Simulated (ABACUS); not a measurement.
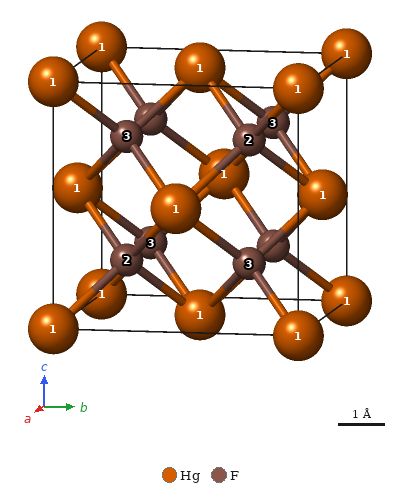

*The structure (ball-and-stick view of the cell 4 times as large as that of the calculation, set on its symmetry axes, seen slightly off an axis; atoms are numbered from 1 in the order of the input). An atom can appear more than once, as a periodic image.*

HgF$_{2}$: band-structure run

The run: band-structure run of HgF$_{2}$ (3 atoms in the cell). Method and program: Kohn-Sham DFT of a periodic cell, PBEsol, SG15 ONCV 1.2 PBE, no spin polarisation (ABACUS 3.10.1).

The structure derives from an entry of the Crystallography Open Database. It belongs to a series of runs on one base structure; here: bands on the converged density.

The program's output
```
ABACUS v3.10.1

               Atomic-orbital Based Ab-initio Computation at UStc

 ------------------------------------------------------------------------------------

 READING GENERAL INFORMATION
                           global_out_dir = OUT.HgF2/
                           global_in_card = INPUT
                               pseudo_dir = ./
                              orbital_dir =
                                    DSIZE = 4
                                    GSIZE = 1

 READING UNITCELL INFORMATION
                                    ntype = 2
                  lattice constant (Bohr) = 1.88973
              lattice constant (Angstrom) = 1

 READING ATOM TYPE 1
                               atom label = Hg
                      L=0, number of zeta = 1
                      L=1, number of zeta = 1
                      L=2, number of zeta = 1
             number of atom for this type = 1

 READING ATOM TYPE 2
                               atom label = F
                      L=0, number of zeta = 1
                      L=1, number of zeta = 1
                      L=2, number of zeta = 1
             number of atom for this type = 2

                        TOTAL ATOM NUMBER = 3
DIRECT COORDINATES
    atom                   x                   y                   z     mag                  vx                  vy                  vz
taud_Hg1            0.0000000000        0.0000000000        0.0000000000  0.0000        0.0000000000        0.0000000000        0.0000000000
taud_F1            0.7500000000        0.7500000000        0.7500000000  0.0000        0.0000000000        0.0000000000        0.0000000000
taud_F2            0.2500000000        0.2500000000        0.2500000000  0.0000        0.0000000000        0.0000000000        0.0000000000

                          Volume (Bohr^3) = 286.857
                             Volume (A^3) = 42.5078

 Lattice vectors: (Cartesian coordinate: in unit of a_0)
                   +0               +2.77               +2.77
                +2.77                  +0               +2.77
                +2.77               +2.77                  +0
 Reciprocal vectors: (Cartesian coordinate: in unit of 2 pi/a_0)
            -0.180505           +0.180505           +0.180505
            +0.180505           -0.180505           +0.180505
            +0.180505           +0.180505           -0.180505
 The esolver type has been set to : ksdft_pw

                PAO radial cut off (Bohr) = 7

 Read in pseudopotential file is Hg_ONCV_PBE-1.2.upf
                     pseudopotential type = NC
          exchange-correlation functional = PBE
                 nonlocal core correction = 0
                        valence electrons = 20
                                     lmax = 3
                           number of zeta = 0
                     number of projectors = 8
                           L of projector = 0
                           L of projector = 0
                           L of projector = 1
                           L of projector = 1
                           L of projector = 2
                           L of projector = 2
                           L of projector = 3
                           L of projector = 3
 XC functional updated to : pbesol
          exchange-correlation functional = PBESOL
                PAO radial cut off (Bohr) = 7

 Read in pseudopotential file is F_ONCV_PBE-1.2.upf
                     pseudopotential type = NC
          exchange-correlation functional = PBE
                 nonlocal core correction = 0
                        valence electrons = 7
                                     lmax = 1
                           number of zeta = 0
                     number of projectors = 4
                           L of projector = 0
                           L of projector = 0
                           L of projector = 1
                           L of projector = 1
 XC functional updated to : pbesol
          exchange-correlation functional = PBESOL
     initial pseudo atomic orbital number = 0

 SETUP THE ELECTRONS NUMBER
            electron number of element Hg = 20
      total electron number of element Hg = 20
             electron number of element F = 7
       total electron number of element F = 14
            AUTOSET number of electrons:  = 34
                           occupied bands = 17
                                   NBANDS = 27
                                   NLOCAL = 27

%%%%%%%%%%%%%%%%%%%%%%%%%%%%%%%%%%%%%%%%%%%%%%%%%%%%%%%%%%%%%%%%%%%%%%%%%%%%%%%%%%%%%%%%%%%%%%%%%%%%%%%%%%
 Warning: the number of valence electrons in pseudopotential > 12 for Hg: [Xe] 4f14 5d10 6s2
 Pseudopotentials with additional electrons can yield (more) accurate outcomes, but may be less efficient.
 If you're confident that your chosen pseudopotential is appropriate, you can safely ignore this warning.
%%%%%%%%%%%%%%%%%%%%%%%%%%%%%%%%%%%%%%%%%%%%%%%%%%%%%%%%%%%%%%%%%%%%%%%%%%%%%%%%%%%%%%%%%%%%%%%%%%%%%%%%%%

 SETUP THE PLANE WAVE BASIS
 energy cutoff for charge/potential (unit:Ry) = 336
            fft grid for charge/potential = [ 45, 45, 45 ]
                        fft grid division = [ 1, 1, 1 ]
        big fft grid for charge/potential = [ 45, 45, 45 ]
                                     nbxx = 91125
                                     nrxx = 91125

 SETUP PLANE WAVES FOR CHARGE/POTENTIAL
                    number of plane waves = 29939
                         number of sticks = 1273

 PARALLEL PW FOR CHARGE/POTENTIAL
     PROC   COLUMNS(POT)             PW
        1           1273          29939
 --------------- sum -------------------
        1           1273          29939
                            number of |g| = 314
                                  max |g| = 30.3666
                                  min |g| = 0

----------- Double Check Mixing Parameters Begin ------------
mixing_type: broyden
mixing_beta: 0.7
mixing_gg0: 1
mixing_gg0_min: 0.1
mixing_ndim: 8
----------- Double Check Mixing Parameters End ------------

 SETUP K-POINTS
                                    nspin = 1
                                   nkstot = 102
K-POINTS DIRECT COORDINATES
 KPOINTS    DIRECT_X    DIRECT_Y    DIRECT_Z  WEIGHT
       1  0.00000000  0.00000000  0.00000000  1.0000
       2  0.05000000  0.00000000  0.05000000  1.0000
       3  0.10000000  0.00000000  0.10000000  1.0000
       4  0.15000000  0.00000000  0.15000000  1.0000
       5  0.20000000  0.00000000  0.20000000  1.0000
       6  0.25000000  0.00000000  0.25000000  1.0000
       7  0.30000000  0.00000000  0.30000000  1.0000
       8  0.35000000  0.00000000  0.35000000  1.0000
       9  0.40000000  0.00000000  0.40000000  1.0000
      10  0.45000000  0.00000000  0.45000000  1.0000
      11  0.50000000  0.00000000  0.50000000  1.0000
      12  0.50000000  0.02500000  0.52500000  1.0000
      13  0.50000000  0.05000000  0.55000000  1.0000
      14  0.50000000  0.07500000  0.57500000  1.0000
      15  0.50000000  0.10000000  0.60000000  1.0000
      16  0.50000000  0.12500000  0.62500000  1.0000
      17  0.50000000  0.15000000  0.65000000  1.0000
      18  0.50000000  0.17500000  0.67500000  1.0000
      19  0.50000000  0.20000000  0.70000000  1.0000
      20  0.50000000  0.22500000  0.72500000  1.0000
      21  0.50000000  0.25000000  0.75000000  1.0000
      22  0.48750000  0.26250000  0.75000000  1.0000
      23  0.47500000  0.27500000  0.75000000  1.0000
      24  0.46250000  0.28750000  0.75000000  1.0000
      25  0.45000000  0.30000000  0.75000000  1.0000
      26  0.43750000  0.31250000  0.75000000  1.0000
      27  0.42500000  0.32500000  0.75000000  1.0000
      28  0.41250000  0.33750000  0.75000000  1.0000
      29  0.40000000  0.35000000  0.75000000  1.0000
      30  0.38750000  0.36250000  0.75000000  1.0000
[... 72 further k points ...]

           k-point number in this process = 26
       minimum distributed K point number = 25

[... K-POINTS CARTESIAN COORDINATES: 26 rows ...]

[... K-POINTS DIRECT COORDINATES: 26 rows ...]

 SETUP PLANE WAVES FOR WAVE FUNCTIONS
     energy cutoff for wavefunc (unit:Ry) = 84
              fft grid for wave functions = [ 45, 45, 45 ]
                    number of plane waves = 4645
                         number of sticks = 367

 PARALLEL PW FOR WAVE FUNCTIONS
     PROC   COLUMNS(POT)             PW
        1            367           4645
 --------------- sum -------------------
        1            367           4645

 SETUP NONLOCAL PSEUDOPOTENTIALS IN PLANE WAVE BASIS
 Hg non-local projectors:
 projector 1 L=0
 projector 2 L=0
 projector 3 L=1
 projector 4 L=1
 projector 5 L=2
 projector 6 L=2
 projector 7 L=3
 projector 8 L=3
 F non-local projectors:
 projector 1 L=0
 projector 2 L=0
 projector 3 L=1
 projector 4 L=1
      TOTAL NUMBER OF NONLOCAL PROJECTORS = 48

 Init Non-Local PseudoPotential table :
 Init Non-Local-Pseudopotential done.

                                     npwx = 3748

 -------------------------------------------
 NONSELF-CONSISTENT
 -------------------------------------------
                                 init_chg = file
 try to read charge from file
 Read in the charge density: OUT.HgF2//HgF2-CHARGE-DENSITY.restart

 PW ALGORITHM --------------- ION=   1  ELEC=   1--------------------------------

 k(1/102) Iter steps (avg)=21 threshold=1e-07
 k(2/102) Iter steps (avg)=22 threshold=1e-07

 k(3/102) Iter steps (avg)=20 threshold=1e-07
 k(4/102) Iter steps (avg)=19 threshold=1e-07
 k(5/102) Iter steps (avg)=18 threshold=1e-07
 k(6/102) Iter steps (avg)=18 threshold=1e-07
 k(7/102) Iter steps (avg)=19 threshold=1e-07
 k(8/102) Iter steps (avg)=24 threshold=1e-07

 k(9/102) Iter steps (avg)=19 threshold=1e-07

 k(10/102) Iter steps (avg)=25 threshold=1e-07
 k(11/102) Iter steps (avg)=25 threshold=1e-07
 k(12/102) Iter steps (avg)=24 threshold=1e-07

 k(13/102) Iter steps (avg)=29 threshold=1e-07
 k(14/102) Iter steps (avg)=29 threshold=1e-07
 k(15/102) Iter steps (avg)=24 threshold=1e-07
 k(16/102) Iter steps (avg)=19 threshold=1e-07

 k(17/102) Iter steps (avg)=19 threshold=1e-07
 k(18/102) Iter steps (avg)=17 threshold=1e-07
 k(19/102) Iter steps (avg)=16 threshold=1e-07
 k(20/102) Iter steps (avg)=16 threshold=1e-07
 k(21/102) Iter steps (avg)=16 threshold=1e-07
 k(22/102) Iter steps (avg)=15 threshold=1e-07
 k(23/102) Iter steps (avg)=16 threshold=1e-07
 k(24/102) Iter steps (avg)=16 threshold=1e-07
 k(25/102) Iter steps (avg)=17 threshold=1e-07
 k(26/102) Iter steps (avg)=17 threshold=1e-07
[... levels at 26 k points of this process ...]

 Density error is 0.00000000000
                          Error Threshold = 1.00000000000e-07
----------------------------------------------------------
     Energy           Rydberg                 eV
----------------------------------------------------------
 E_KohnSham     -405.2563778525      -5513.7958896351
 E_KS(sigma->0) -405.2563741654      -5513.7958394696
 E_Harris       -405.2563778525      -5513.7958896351
 E_band         -35.8730575719       -488.0779876605
 E_one_elec     -200.9299057713      -2733.7916170934
 E_Hartree      112.2082775692       1526.6719377067
 E_xc           -45.3419976982       -616.9095273983
 E_Ewald        -271.1927445780      -3689.7665825190
 E_entropy(-TS) -0.0000073742        -0.0001003311
 E_descf        0.0000000000         0.0000000000
 E_exx          0.0000000000         0.0000000000
 E_Fermi        0.5395827072         7.3413993595
----------------------------------------------------------

 charge density convergence is achieved
 final etot is -5513.7958896 eV
 EFERMI = 7.3413993595 eV

 STATE ENERGY(eV) AND OCCUPATIONS    NSPIN == 1
 1/26 kpoint (Cartesian) = 0.0000 0.0000 0.0000 (3719 pws)
       1       -104.616      0.0196078
       2       -52.8639      0.0196078
       3       -52.8639      0.0196078
       4       -52.8639      0.0196078
       5       -14.2268      0.0196078
       6       -13.2945      0.0196078
       7        1.72831      0.0196078
       8        1.72831      0.0196078
       9        1.72831      0.0196078
      10        3.67467      0.0196078
      11        3.67467      0.0196078
      12        5.39067      0.0196078
      13        5.39067      0.0196078
      14        5.39067      0.0196078
      15        6.93380      0.0196022
      16        6.93380      0.0196022
      17        6.93380      0.0196022
      18        7.63472    5.53908e-05
      19        18.5525        0.00000
      20        18.5525        0.00000
      21        18.5525        0.00000
      22        22.2405        0.00000
      23        26.5769        0.00000
      24        26.5769        0.00000
      25        28.9140        0.00000
      26        28.9140        0.00000
      27        28.9140        0.00000

 2/26 kpoint (Cartesian) = 0.0000 0.018051 0.0000 (3719 pws)
       1       -104.616      0.0196078
       2       -52.8639      0.0196078
       3       -52.8639      0.0196078
       4       -52.8639      0.0196078
       5       -14.2171      0.0196078
       6       -13.3024      0.0196078
       7        1.74398      0.0196078
       8        1.74398      0.0196078
       9        1.76966      0.0196078
      10        3.64372      0.0196078
      11        3.67883      0.0196078
      12        5.25616      0.0196078
      13        5.37917      0.0196078
      14        5.37917      0.0196078
      15        6.91082      0.0196043
      16        6.91082      0.0196043
      17        6.91931      0.0196036
      18        7.81073    1.64378e-06
      19        18.3110        0.00000
      20        18.5893        0.00000
      21        18.5893        0.00000
      22        22.5849        0.00000
      23        26.2487        0.00000
      24        26.5694        0.00000
      25        28.9057        0.00000
      26        28.9057        0.00000
      27        29.1452        0.00000

 3/26 kpoint (Cartesian) = 0.0000 0.036101 0.0000 (3731 pws)
       1       -104.616      0.0196078
       2       -52.8641      0.0196078
       3       -52.8640      0.0196078
       4       -52.8640      0.0196078
       5       -14.1888      0.0196078
       6       -13.3252      0.0196078
       7        1.79114      0.0196078
       8        1.79114      0.0196078
       9        1.89154      0.0196078
      10        3.53758      0.0196078
      11        3.69090      0.0196078
      12        4.96800      0.0196078
      13        5.33952      0.0196078
      14        5.33952      0.0196078
      15        6.84986      0.0196068
      16        6.84986      0.0196068
      17        6.87554      0.0196061
      18        8.23826    3.17991e-10
      19        17.7750        0.00000
      20        18.6942        0.00000
      21        18.6942        0.00000
      22        23.3587        0.00000
      23        25.5946        0.00000
      24        26.5475        0.00000
      25        28.8385        0.00000
      26        28.8936        0.00000
      27        28.8936        0.00000

 4/26 kpoint (Cartesian) = 0.0000 0.054152 0.0000 (3719 pws)
       1       -104.616      0.0196078
       2       -52.8643      0.0196078
       3       -52.8640      0.0196078
       4       -52.8640      0.0196078
       5       -14.1443      0.0196078
       6       -13.3605      0.0196078
       7        1.87017      0.0196078
       8        1.87017      0.0196078
       9        2.08745      0.0196078
      10        3.32761      0.0196078
      11        3.70977      0.0196078
      12        4.69533      0.0196078
      13        5.25789      0.0196078
      14        5.25789      0.0196078
      15        6.77249      0.0196076
      16        6.77249      0.0196076
      17        6.80174      0.0196074
      18        8.78122    6.11370e-15
      19        17.1821    6.56172e-88
      20        18.8520        0.00000
      21        18.8520        0.00000
      22        23.7033        0.00000
      23        25.4988        0.00000
      24        26.5134        0.00000
      25        28.3915        0.00000
      26        28.8831        0.00000
      27        28.8831        0.00000

 5/26 kpoint (Cartesian) = 0.0000 0.072202 0.0000 (3715 pws)
       1       -104.616      0.0196078
       2       -52.8647      0.0196078
       3       -52.8642      0.0196078
       4       -52.8642      0.0196078
       5       -14.0874      0.0196078
       6       -13.4044      0.0196078
       7        1.98147      0.0196078
       8        1.98147      0.0196078
       9        2.34682      0.0196078
      10        3.01383      0.0196078
      11        3.73366      0.0196078
      12        4.51364      0.0196078
      13        5.11841      0.0196078
      14        5.11841      0.0196078
      15        6.69709      0.0196078
      16        6.70518      0.0196078
      17        6.70518      0.0196078
      18        9.37051    4.65390e-20
      19        16.6387    3.44228e-83
      20        19.0412        0.00000
      21        19.0412        0.00000
      22        22.9598        0.00000
      23        26.4705        0.00000
      24        26.6190        0.00000
      25        27.8688        0.00000
      26        28.8540        0.00000
      27        28.8540        0.00000

 6/26 kpoint (Cartesian) = 0.0000 0.090253 0.0000 (3727 pws)
       1       -104.616      0.0196078
       2       -52.8650      0.0196078
       3       -52.8643      0.0196078
       4       -52.8643      0.0196078
       5       -14.0234      0.0196078
       6       -13.4523      0.0196078
       7        2.12519      0.0196078
       8        2.12519      0.0196078
       9        2.64749      0.0196078
      10        2.65509      0.0196078
      11        3.76029      0.0196078
      12        4.41069      0.0196078
      13        4.91457      0.0196078
      14        4.91457      0.0196078
      15        6.56152      0.0196078
      16        6.66577      0.0196078
      17        6.66577      0.0196078
      18        9.97340    2.69872e-25
      19        16.1843    3.05050e-79
      20        19.2385        0.00000
      21        19.2385        0.00000
      22        21.9514        0.00000
      23        26.4228        0.00000
      24        27.3288        0.00000
      25        28.1455        0.00000
      26        28.7858        0.00000
      27        28.7858        0.00000

[... levels at 20 further k points ...]

 --------------------------------------------
 !FINAL_ETOT_IS -5513.795889635114 eV
 --------------------------------------------

 Output bands in file: OUT.HgF2/BANDS_1.dat
```

The run was set up as follows.

Input
```
INPUT_PARAMETERS
suffix              HgF2
calculation         nscf
basis_type          pw
pseudo_dir          ./
symmetry            -1
dft_functional      pbesol
ecutwfc             84.0
pseudo_rcut         7
nspin               1
nbands              27
ks_solver           dav
smearing_method     fd
smearing_sigma      0.00367493
scf_thr             1e-08
scf_nmax            100
mixing_type         broyden
mixing_beta         0.7
init_chg            file
pw_diag_thr         1e-07
out_band            1
kpar                4
```

File STRU
```
ATOMIC_SPECIES
Hg 200.5920 Hg_ONCV_PBE-1.2.upf
F 18.9984 F_ONCV_PBE-1.2.upf

LATTICE_CONSTANT
1.8897261246

LATTICE_VECTORS
0.0000000000 2.7700000000 2.7700000000
2.7700000000 0.0000000000 2.7700000000
2.7700000000 2.7700000000 0.0000000000

ATOMIC_POSITIONS
Direct

Hg
0.0
1
0.0000000000 0.0000000000 0.0000000000 1 1 1

F
0.0
2
0.7500000000 0.7500000000 0.7500000000 1 1 1
0.2500000000 0.2500000000 0.2500000000 1 1 1
```

File KPT
```
K_POINTS
12
Line
0.00000000 0.00000000 0.00000000 10 // G
0.50000000 0.00000000 0.50000000 10 // X
0.50000000 0.25000000 0.75000000 10 // W
0.37500000 0.37500000 0.75000000 10 // K
0.00000000 0.00000000 0.00000000 10 // G
0.50000000 0.50000000 0.50000000 10 // L
0.62500000 0.25000000 0.62500000 10 // U
0.50000000 0.25000000 0.75000000 10 // W
0.50000000 0.50000000 0.50000000 10 // L
0.37500000 0.37500000 0.75000000 1 // K
0.62500000 0.25000000 0.62500000 10 // U
0.50000000 0.00000000 0.50000000 1 // X
```

Run as:
```bash
OMP_NUM_THREADS=1 mpirun -np 4 abacus > log
```

Summary

```json
{"quantity": "outcome", "value": "converged"}
{"quantity": "space group (tolerance 0.01 Å)", "value": "Fm-3m (225)"}
{"quantity": "electrons treated", "value": "34"}
{"quantity": "gap on the band path", "value": "0.70 eV"}
{"quantity": "hardware", "value": "4 threads of Intel Xeon @ 2.50GHz (Skylake/Cascade Lake), 32 GiB of memory available, shared host"}
{"quantity": "wall time", "value": "30 s (CPU time 2 min)"}
{"quantity": "peak memory", "value": "0.52 GiB"}
```

Remarks

Spin–orbit coupling is left out, which matters for Hg.
